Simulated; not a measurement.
## Run report: Ti16H2O, geometry relaxation (part 3 of 3)

Continued. System: Ti16H2O (slab, 19 atoms in the cell). Method: DFT PBE+D3(BJ), scalar-relativistic, plane waves, PAW, no spin polarisation; cutoff 420 eV, 4×4×1 k-mesh, Gaussian smearing of 0.1 eV. The structure derives from an entry of the Crystallography Open Database. The input holds or restrains some coordinates. It belongs to a series of runs on one base structure; here: 1 H2O a cell, tilted, over a Ti atom of a lower plane.

Geometry of the input (Å; fractional positions):
```
5.7103  0.0000  0.0000
0.0000  5.7103  0.0000
0.0000  0.0000  25.0150
Ti 0.2500  0.2500  0.3198
Ti 0.2500  0.7500  0.3198
Ti 0.7500  0.2500  0.3198
Ti 0.7500  0.7500  0.3198
Ti 0.5000  0.5000  0.4005
Ti 0.5000  0.0000  0.4005
Ti 0.0000  0.5000  0.4005
Ti 0.0000  0.0000  0.4005
Ti 0.7500  0.7500  0.4854
Ti 0.7500  0.2500  0.4854
Ti 0.2500  0.7500  0.4854
Ti 0.2500  0.2500  0.4854
Ti 0.0000  0.0000  0.5617
Ti 0.0000  0.5000  0.5617
Ti 0.5000  0.0000  0.5617
Ti 0.5000  0.5000  0.5617
O  0.6358  0.6496  0.6623
H  0.7500  0.7500  0.6433
H  0.5334  0.7611  0.6816
```

## Trajectory as extended XYZ, continued
```
19
Lattice="5.7103 0.0000 0.0000 0.0000 5.7103 0.0000 0.0000 0.0000 25.0150" Properties=species:S:1:pos:R:3:forces:R:3 step=5 energy=-40594.13505
Ti    1.4276    1.4276    8.0000    0.0014   0.0087   0.5053
Ti    1.4276    4.2827    8.0000   -0.0100  -0.0083   0.4975
Ti    4.2827    1.4276    8.0000   -0.0022   0.0045   0.4845
Ti    4.2827    4.2827    8.0000    0.0074  -0.0065   0.5030
Ti    2.8551    2.8551   10.0189    0.0329   0.0129  -0.5224
Ti    2.8551    0.0000   10.0189    0.0669  -0.0021  -0.5419
Ti    0.0000    2.8551   10.0189    0.0221   0.0757  -0.5115
Ti    0.0000    0.0000   10.0189    0.0054  -0.0263  -0.4176
Ti    4.2968    4.2863   12.1458    0.0155   0.0070  -0.0045
Ti    4.2972    1.4366   12.1306    0.0183  -0.0058   0.0027
Ti    1.4540    4.2883   12.1296   -0.0142   0.0149  -0.0042
Ti    1.4487    1.4345   12.1166   -0.0147  -0.0113  -0.0049
Ti    0.0321   -0.0082   14.0194    0.0025  -0.0152  -0.0108
Ti    0.0636    2.8478   14.0037   -0.0248  -0.0013  -0.0004
Ti    2.8770    0.0636   14.0131   -0.0171  -0.0139  -0.0010
Ti    2.8882    2.9033   14.1713    0.0155   0.0379   0.0333
O     3.2536    3.5248   16.2744   -0.2166   0.1781   0.1919
H     4.0526    4.1150   16.1572   -0.1019  -0.0366   0.0307
H     2.5491    4.0816   16.6904    0.2137  -0.2116  -0.2337
19
Lattice="5.7103 0.0000 0.0000 0.0000 5.7103 0.0000 0.0000 0.0000 25.0150" Properties=species:S:1:pos:R:3:forces:R:3 step=7 energy=-40594.17756
Ti    1.4276    1.4276    8.0000    0.0056   0.0103   0.4952
Ti    1.4276    4.2827    8.0000   -0.0033  -0.0072   0.4996
Ti    4.2827    1.4276    8.0000   -0.0055   0.0094   0.4814
Ti    4.2827    4.2827    8.0000    0.0030  -0.0061   0.4971
Ti    2.8551    2.8551   10.0189    0.0199   0.0125  -0.5226
Ti    2.8551    0.0000   10.0189    0.0379  -0.0032  -0.5198
Ti    0.0000    2.8551   10.0189    0.0074   0.0554  -0.5268
Ti    0.0000    0.0000   10.0189    0.0002  -0.0127  -0.4195
Ti    4.2926    4.2885   12.1386    0.0137  -0.0034  -0.0334
Ti    4.2949    1.4339   12.1296    0.0163   0.0097  -0.0175
Ti    1.4374    4.2896   12.1253   -0.0086   0.0006  -0.0098
Ti    1.4349    1.4352   12.1166   -0.0165  -0.0011   0.0014
Ti    0.0162   -0.0165   14.0171   -0.0124   0.0026   0.0205
Ti    0.0372    2.8498   14.0083   -0.0377   0.0026  -0.0422
Ti    2.8619    0.0666   13.9926   -0.0015  -0.0698   0.0698
Ti    2.8756    2.9084   14.1762   -0.0024   0.0315   0.0160
O     3.0153    3.3534   16.3329   -0.0070   0.0546   0.0689
H     3.8130    3.9475   16.3186   -0.1047  -0.0274   0.0202
H     2.2460    3.9321   16.5523    0.0977  -0.0568  -0.0812
19
Lattice="5.7103 0.0000 0.0000 0.0000 5.7103 0.0000 0.0000 0.0000 25.0150" Properties=species:S:1:pos:R:3:forces:R:3 step=8 energy=-40594.18712
Ti    1.4276    1.4276    8.0000    0.0077   0.0107   0.4849
Ti    1.4276    4.2827    8.0000    0.0006  -0.0058   0.4996
Ti    4.2827    1.4276    8.0000   -0.0080   0.0103   0.4814
Ti    4.2827    4.2827    8.0000   -0.0012  -0.0048   0.4997
Ti    2.8551    2.8551   10.0189   -0.0025  -0.0063  -0.5136
Ti    2.8551    0.0000   10.0189    0.0041  -0.0104  -0.5258
Ti    0.0000    2.8551   10.0189   -0.0034   0.0141  -0.5060
Ti    0.0000    0.0000   10.0189   -0.0059  -0.0087  -0.4183
Ti    4.2839    4.2836   12.1266   -0.0180  -0.0012  -0.0077
Ti    4.2841    1.4221   12.1306    0.0071   0.0201  -0.0078
Ti    1.4227    4.2836   12.1242    0.0239   0.0107  -0.0089
Ti    1.4232    1.4240   12.1264   -0.0028   0.0027   0.0027
Ti   -0.0035   -0.0266   14.0240    0.0061  -0.0072  -0.0048
Ti    0.0034    2.8480   13.9982    0.0240   0.0245   0.0190
Ti    2.8504    0.0383   14.0044   -0.0028  -0.0178   0.0043
Ti    2.8578    2.8971   14.1814   -0.0093  -0.0081   0.0284
O     2.9253    3.2500   16.3677   -0.1665   0.1610   0.0028
H     3.6862    3.8866   16.3962   -0.0743  -0.0567   0.0063
H     2.1113    3.8076   16.4866    0.2218  -0.1270  -0.0367
19
Lattice="5.7103 0.0000 0.0000 0.0000 5.7103 0.0000 0.0000 0.0000 25.0150" Properties=species:S:1:pos:R:3:forces:R:3 step=9 energy=-40594.18744
Ti    1.4276    1.4276    8.0000    0.0075   0.0100   0.4795
Ti    1.4276    4.2827    8.0000    0.0013  -0.0037   0.5016
Ti    4.2827    1.4276    8.0000   -0.0072   0.0099   0.4803
Ti    4.2827    4.2827    8.0000   -0.0009  -0.0040   0.4990
Ti    2.8551    2.8551   10.0189    0.0008  -0.0087  -0.5111
Ti    2.8551    0.0000   10.0189   -0.0028  -0.0079  -0.5286
Ti    0.0000    2.8551   10.0189   -0.0015  -0.0020  -0.5002
Ti    0.0000    0.0000   10.0189   -0.0002  -0.0005  -0.4150
Ti    4.2833    4.2827   12.1212   -0.0105   0.0109  -0.0022
Ti    4.2856    1.4228   12.1319   -0.0044  -0.0050  -0.0006
Ti    1.4260    4.2840   12.1212    0.0095  -0.0032   0.0002
Ti    1.4242    1.4216   12.1311    0.0017   0.0106   0.0067
Ti   -0.0034   -0.0274   14.0241    0.0132  -0.0034   0.0005
Ti    0.0013    2.8554   13.9969   -0.0286   0.0166   0.0176
Ti    2.8527    0.0218   14.0109    0.0029  -0.0039  -0.0238
Ti    2.8546    2.8861   14.1826    0.0061  -0.0050   0.0286
O     2.8192    3.1839   16.3783    0.0691   0.3006  -0.0142
H     3.6373    3.7454   16.4670   -0.2665  -0.1444  -0.0172
H     2.0572    3.8250   16.4226    0.2115  -0.1659  -0.0035
19
Lattice="5.7103 0.0000 0.0000 0.0000 5.7103 0.0000 0.0000 0.0000 25.0150" Properties=species:S:1:pos:R:3:forces:R:3 step=10 energy=-40594.19021
Ti    1.4276    1.4276    8.0000    0.0071   0.0098   0.4794
Ti    1.4276    4.2827    8.0000    0.0005  -0.0036   0.5003
Ti    4.2827    1.4276    8.0000   -0.0070   0.0102   0.4796
Ti    4.2827    4.2827    8.0000   -0.0005  -0.0041   0.4998
Ti    2.8551    2.8551   10.0189   -0.0002  -0.0026  -0.5124
Ti    2.8551    0.0000   10.0189   -0.0001  -0.0028  -0.5228
Ti    0.0000    2.8551   10.0189    0.0011   0.0046  -0.5102
Ti    0.0000    0.0000   10.0189    0.0012   0.0045  -0.4155
Ti    4.2833    4.2863   12.1205    0.0051  -0.0041  -0.0043
Ti    4.2870    1.4263   12.1306    0.0011   0.0003   0.0009
Ti    1.4277    4.2858   12.1204   -0.0067  -0.0016  -0.0036
Ti    1.4243    1.4273   12.1310   -0.0033  -0.0025  -0.0001
Ti    0.0007   -0.0240   14.0221   -0.0037   0.0078   0.0056
Ti   -0.0001    2.8614   14.0013    0.0077   0.0009  -0.0173
Ti    2.8547    0.0253   14.0035    0.0058  -0.0208   0.0143
Ti    2.8569    2.8866   14.1802   -0.0086   0.0072   0.0093
O     2.8492    3.1805   16.3710   -0.0381   0.1446   0.0035
H     3.6414    3.7709   16.4523   -0.0866  -0.0567  -0.0015
H     2.0667    3.7885   16.4376    0.1233  -0.0909  -0.0033
19
Lattice="5.7103 0.0000 0.0000 0.0000 5.7103 0.0000 0.0000 0.0000 25.0150" Properties=species:S:1:pos:R:3:forces:R:3 step=11 energy=-40594.19106
Ti    1.4276    1.4276    8.0000    0.0068   0.0097   0.4788
Ti    1.4276    4.2827    8.0000    0.0007  -0.0038   0.4998
Ti    4.2827    1.4276    8.0000   -0.0068   0.0098   0.4789
Ti    4.2827    4.2827    8.0000   -0.0006  -0.0039   0.4994
Ti    2.8551    2.8551   10.0189   -0.0004  -0.0057  -0.5103
Ti    2.8551    0.0000   10.0189   -0.0008  -0.0036  -0.5280
Ti    0.0000    2.8551   10.0189    0.0000  -0.0008  -0.5062
Ti    0.0000    0.0000   10.0189    0.0000   0.0041  -0.4158
Ti    4.2827    4.2852   12.1196    0.0025   0.0008  -0.0008
Ti    4.2857    1.4244   12.1312    0.0023   0.0017   0.0021
Ti    1.4273    4.2853   12.1196   -0.0010   0.0018   0.0003
Ti    1.4243    1.4249   12.1314   -0.0008  -0.0006   0.0021
Ti    0.0004   -0.0223   14.0239   -0.0013  -0.0024  -0.0062
Ti   -0.0004    2.8627   13.9971   -0.0012   0.0023   0.0026
Ti    2.8555    0.0190   14.0064   -0.0001  -0.0064   0.0021
Ti    2.8551    2.8829   14.1810   -0.0005   0.0031   0.0074
O     2.8484    3.1642   16.3756    0.0009  -0.0100  -0.0083
H     3.6360    3.7534   16.4679    0.0127   0.0036   0.0008
H     2.0676    3.7647   16.4575   -0.0123   0.0007   0.0019
19
Lattice="5.7103 0.0000 0.0000 0.0000 5.7103 0.0000 0.0000 0.0000 25.0150" Properties=species:S:1:pos:R:3:forces:R:3 step=12 energy=-40594.19106
Ti    1.4276    1.4276    8.0000    0.0068   0.0097   0.4788
Ti    1.4276    4.2827    8.0000    0.0007  -0.0038   0.4998
Ti    4.2827    1.4276    8.0000   -0.0068   0.0098   0.4789
Ti    4.2827    4.2827    8.0000   -0.0006  -0.0039   0.4995
Ti    2.8551    2.8551   10.0189   -0.0004  -0.0057  -0.5103
Ti    2.8551    0.0000   10.0189   -0.0008  -0.0036  -0.5280
Ti    0.0000    2.8551   10.0189    0.0000  -0.0007  -0.5062
Ti    0.0000    0.0000   10.0189    0.0000   0.0041  -0.4158
Ti    4.2827    4.2852   12.1196    0.0024   0.0008  -0.0009
Ti    4.2857    1.4244   12.1312    0.0023   0.0017   0.0020
Ti    1.4273    4.2853   12.1196   -0.0010   0.0018   0.0002
Ti    1.4243    1.4249   12.1314   -0.0008  -0.0006   0.0021
Ti    0.0004   -0.0223   14.0239   -0.0013  -0.0023  -0.0063
Ti   -0.0004    2.8627   13.9971   -0.0012   0.0022   0.0026
Ti    2.8555    0.0190   14.0064   -0.0001  -0.0064   0.0020
Ti    2.8551    2.8829   14.1810   -0.0005   0.0031   0.0074
O     2.8484    3.1642   16.3756    0.0009  -0.0101  -0.0084
H     3.6360    3.7534   16.4679    0.0127   0.0035   0.0008
H     2.0676    3.7647   16.4575   -0.0123   0.0006   0.0020
```

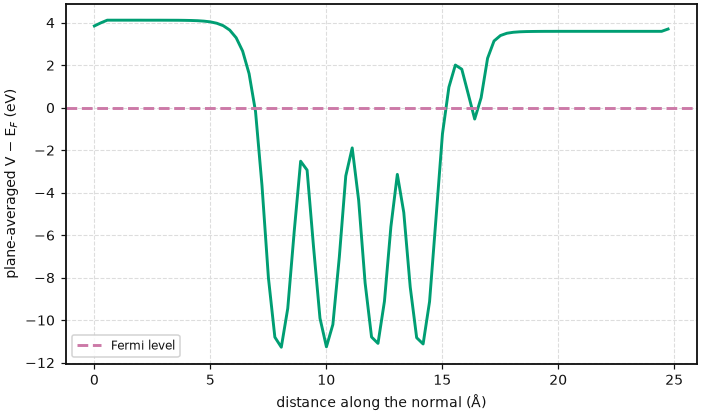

Fig. 1: Plane average of the electrostatic potential energy of an electron across the cell, from the Fermi level. The vacuum level lies 3.60 eV above the Fermi level on the upper side and 4.12 eV on the lower.

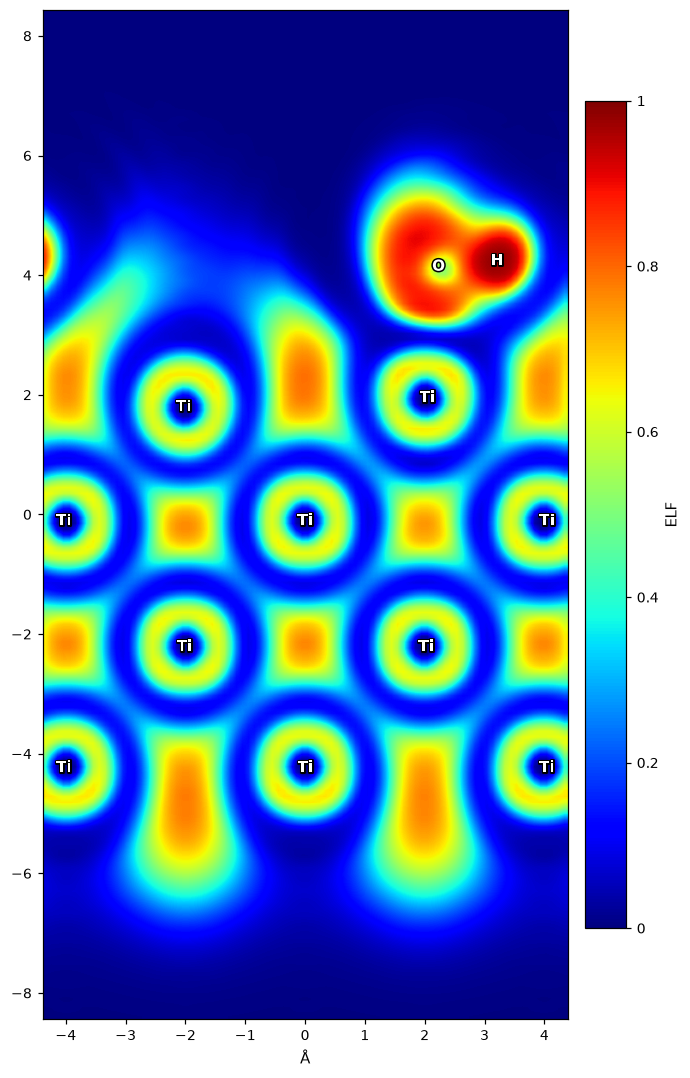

Fig. 2: Electron localisation function on the (11̄0) plane of the calculation cell, a cut from vacuum to vacuum. The section cuts through Ti, O and H sites. O–H (0.99 Å): the ELF climbs to about 1 towards the hydrogen, as it does in any bond to H; a covalent bond by its length. Ti–O (2.21 Å): the ELF is about 0.15 at the midpoint (a polar contact without a shared pair, in a metal). Ti–Ti (2.76 Å): the ELF is about 0.20 at the midpoint; no shared electron pair. Ti–Ti (2.86 Å): the ELF is about 0.25 at the midpoint; no shared electron pair. Ti–Ti (2.86 Å): the ELF is about 0.25 at the midpoint (no shared electron pair). The strong features right at Ti lie inside the PAW spheres (semicore, d or f shells) and say nothing about bonding. The plotted fields are those of the smooth pseudo-waves, so they aren't physical inside the PAW spheres.

## Summary

| quantity | value |
| --- | --- |
| outcome | converged under the restraints of the input |
| electrons treated | 200 |
| free energy | −40594.1911 eV |
| work function, top face | 3.60 eV |
| work function, bottom face | 4.12 eV |
| Fermi energy | 2.289 eV |
| gap on the k-point mesh | none (metallic) |
| final volume | 815.67 Å³ |
| work function (upper face) | 3.60 eV |
| largest force (length of the vector) at the end, held atoms and coordinates included | 0.528 eV/Å |
| wall time | 8.1 min (CPU time 32 min) |
| peak memory | 2.3 GiB |

The program warns: the exchange-correlation potential is rough where the density is thin.

Hardware: 4 threads of Arm Neoverse V1. The host was shared with other jobs. The program was a development build.
